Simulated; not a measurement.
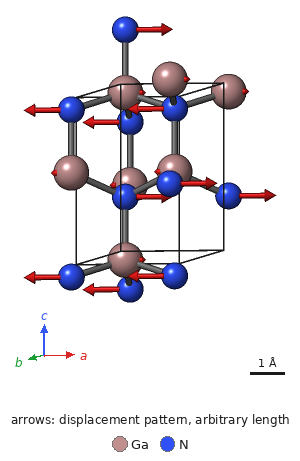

Phonons of solid GaN relaxed at 7 GPa, at the zone centre. The optical levels lie at 138 (×2), 347, 567, 588 (×2), 599 (×2), 728 cm⁻¹. One mode is drawn. Displacements are drawn as red arrows; their common scale and sign are arbitrary. The picture is a ball-and-stick view of the cell of the calculation, seen from a free direction.

These are results of DFT LDA, scalar-relativistic, plane waves, PAW, not measurements. Set-up: plane-wave cutoff 420 eV; k-point mesh 12 × 12 × 6; occupations fixed; target pressure 7 GPa; no spin polarisation.

Frequencies are those without the non-analytic (LO–TO) term.

> To which level does it belong?

The level at 599 cm⁻¹. This is the E₂ mode (doubly degenerate; one member of the set is drawn), optical level 5 of 6, counted from below, Raman-active by symmetry. All motion is along a; atoms of one kind move against one another, with no net shift of any sublattice; it stretches short Ga–N bonds (1.91 Å); the kinetic energy is shared as N 87 %, Ga 13 %.

Cost: the LDA phonon run behind this took 5.1 min of wall time on one thread of Arm Neoverse V1, with a peak memory of 1.3 GiB. Launch command: `dft run input.yaml --threads 1 --pin off --max-ram 3072MiB --backend cpu --events-out ev --progress --plain --runs-dir out`. The host was shared with other jobs. The program was a development build.
